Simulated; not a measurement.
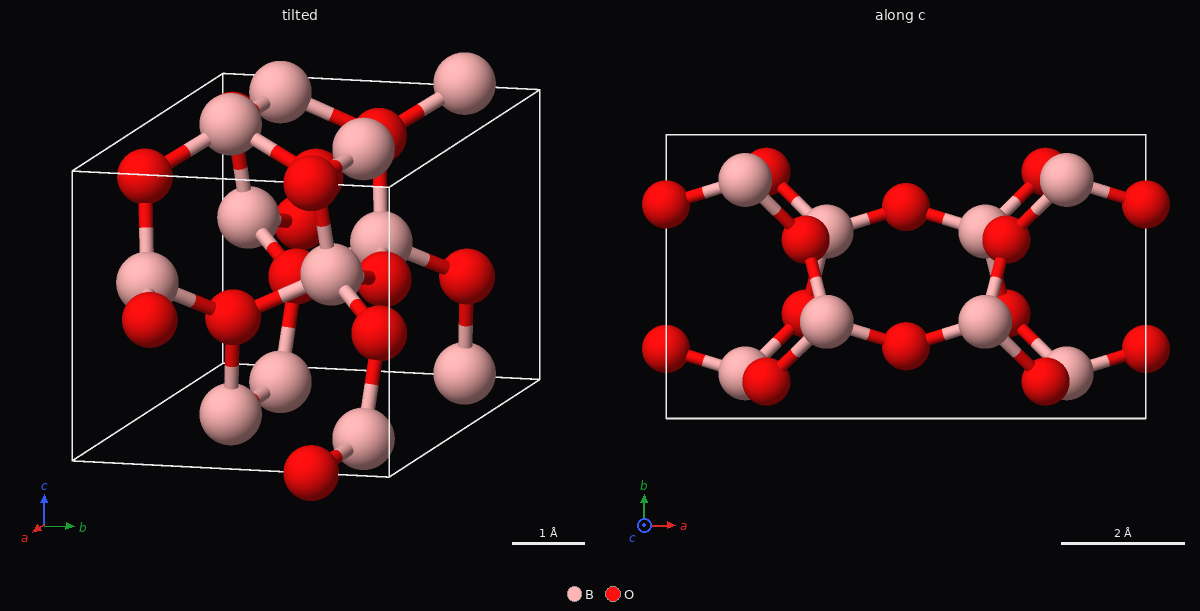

Structure drawing (ball-and-stick), viewed slightly off an axis and along the c axis. Atoms at the boundary of the conventional unit cell (the box) are drawn once for each face, edge or corner they touch. Cell: a = 7.808 Å, b = 4.617 Å, c = 4.132 Å, α = 90.00°, β = 90.00°, γ = 90.00°.

What can be read from this drawing?

The formula is B2O3. It is base-centred orthorhombic, space group Cmc2_1 (No. 36). Counting shared atoms by their share gives 8 B, 12 O, or 20 atoms. Each B is bonded to four O in a distorted tetrahedral arrangement at about 1.4 to 1.5 Å. O takes two kinds of site: 4a with two B in a bent arrangement at about 1.4 Å; 8b with three B in a trigonal planar arrangement at about 1.5 Å. The bonds build a three-dimensional framework.

It derives from a structure listed in the Materials Project. Earlier steps of the study may have refined or changed the cell and positions. The program was used for an electronic-structure calculation on it.

Cost: the r2SCAN single point behind this (10 atoms in its input) took 8.6 s of wall time on 4 threads of Intel Xeon at 2.7 GHz, with a peak memory of 0.56 GiB. The host was shared, and the program was a development build.
